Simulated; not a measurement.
# WO3: what the fields show

Input

```
crystal:
  lattice:
    - [7.298, 0.0, 0.0]
    - [-3.649, 6.3202533968, 0.0]
    - [0.0, 0.0, 3.899]
  atoms:
    - { symbol: W, position: [0.0, 0.5, 0.0] }
    - { symbol: W, position: [0.5, 0.5, 0.0] }
    - { symbol: W, position: [0.5, 0.0, 0.0] }
    - { symbol: O, position: [0.424, 0.212, 0.0] }
    - { symbol: O, position: [0.212, 0.788, 0.0] }
    - { symbol: O, position: [0.788, 0.576, 0.0] }
    - { symbol: O, position: [0.576, 0.788, 0.0] }
    - { symbol: O, position: [0.788, 0.212, 0.0] }
    - { symbol: O, position: [0.212, 0.424, 0.0] }
    - { symbol: O, position: [0.0, 0.5, 0.5] }
    - { symbol: O, position: [0.5, 0.5, 0.5] }
    - { symbol: O, position: [0.5, 0.0, 0.5] }
hamiltonian:
  xc: blyp
  pseudopotentials: { kind: paw }
kpoints:
  mp_grid: { grid: [4, 4, 7] }
scf:
  occupations: { method: fermi_dirac, width: 0.05 }
output:
  forces: true
  stress: true
  eigenvalues: true
  write_density: true
  write_potential: true
  elf: true
  volumetric_format: npy
relax:
  f_tol: 0.01
  max_steps: 40
  cell: { stress_tol: 0.05 }
```

Run with:

```sh
dft run input.yaml --threads 4 --pin off --max-ram 11264MiB --backend cpu --events-out ev --progress --plain --runs-dir out
```

Below, planes, directions and counts refer to the conventional cell (a = 7.50 Å, b = 7.50 Å, c = 3.85 Å, α = 90.00°, β = 90.00°, γ = 120.00°).

The fields are those of the run's last geometry, not of the input's.

Space group P6/mmm.

Theory: Kohn-Sham DFT of a periodic cell, BLYP, built-in PAW.

The density is the valence pseudo-density of a PAW calculation; it isn't the true density close to the nuclei.

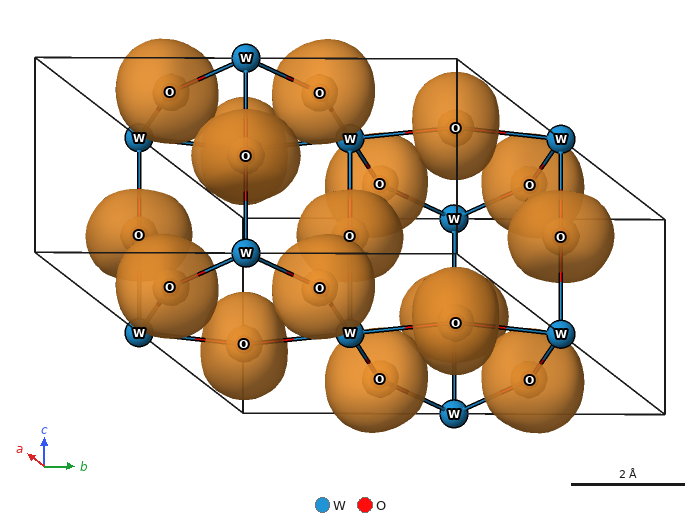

Figure 1. Isosurface of the ELF at 0.65 (orange), seen at an oblique angle. Only the valence region is drawn (cores and ρ < 0.01 e/Å³ removed). Sticks mark near contacts.

**Where are the electrons localised?**

The surface consists of nine regions wrapped around O (the valence shell of each), counted in one cell of 12 atoms. Regions shared between cells count once. Along the contacts the grid gives the following. W–O (1.93 Å): the ELF peaks at about 0.80 in the valence shell of O, 0.6 Å from its nucleus, and drops to about 0.25 between the two atoms.

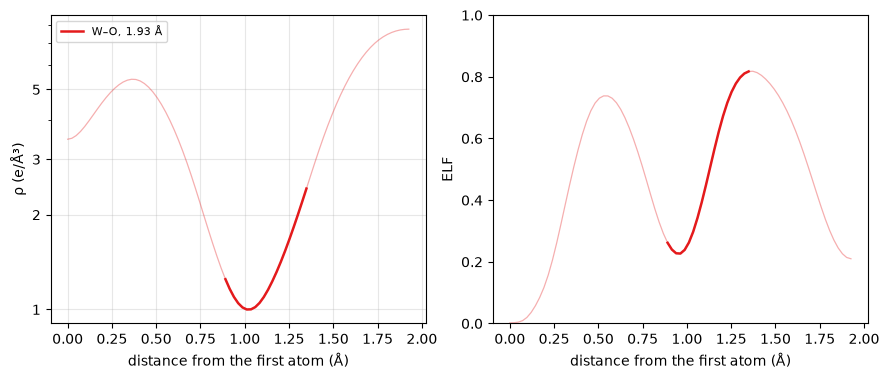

Figure 2. Valence electron density and electron localisation function along straight lines between neighbouring atoms. Thin, pale parts lie inside the atomic spheres.

**What can be read from the curves?**

W–O (1.93 Å): ρ is about 1 e/Å³ halfway; the ELF peaks at about 0.80 in the valence shell of O, 0.6 Å from its nucleus, and drops to about 0.25 between the two atoms.

**Does the calculation make it a metal, or give it a gap?**

It is gapped, with a Kohn–Sham gap of 0.70 eV at the computed k-points (the band edges may lie off the mesh, which would make the gap smaller).

Time and hardware: a run of the BLYP cell relaxation behind this (12 atoms in its input) took 34 s on 4 threads of Arm Neoverse V1, with a peak memory of 0.65 GiB. The host was shared with other jobs. The program was a development build.
